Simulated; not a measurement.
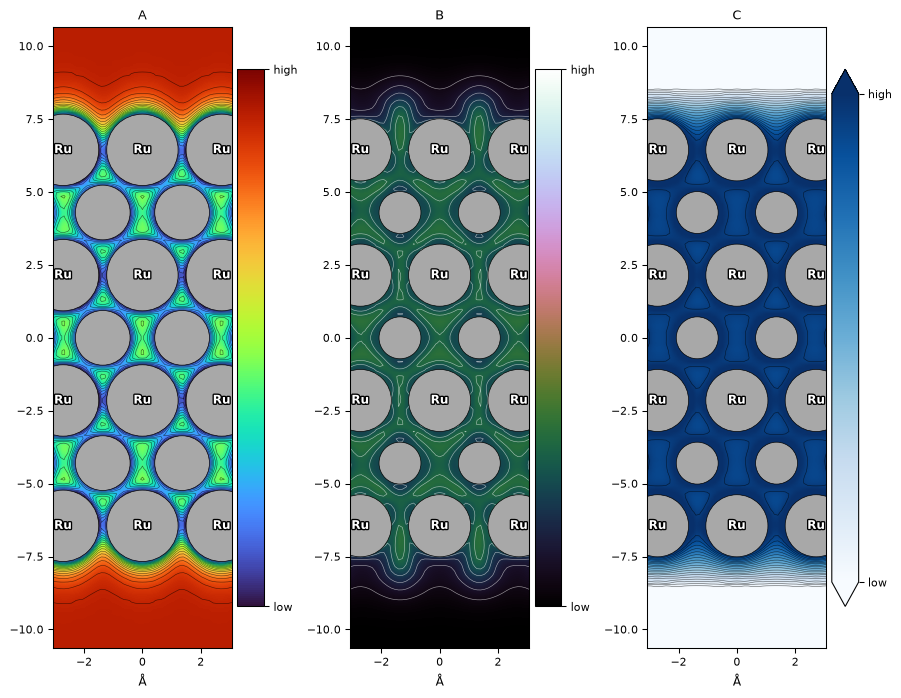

Ru (slab): 3 fields on the (100) plane of the calculation cell, a cut from vacuum to vacuum, with unlabelled colour scales. Grey discs cover the atomic cores.

Not relaxed (largest force component 0.8 eV/Å); computed without spin polarisation.

Level of theory: DFT PBE, scalar-relativistic, plane waves, PAW.

### Match the panels to the quantities (electron localisation function, electrostatic potential energy of an electron and valence pseudo-density).

Panel A: electrostatic potential energy of an electron (low next to the atoms, rising into the space between them). Panel B: electron localisation function. Panel C: valence pseudo-density. From the grid: Ru–Ru (2.72 Å): ρ is about 0.37 e/Å³ halfway; the ELF is about 0.30 at the midpoint.

Time and hardware: the PBE single point behind this (7 atoms in its input) took 21 s of wall time on one thread of Intel Xeon Platinum 8559C (Emerald Rapids). The host was shared, so the time is rough. The program was a development build.
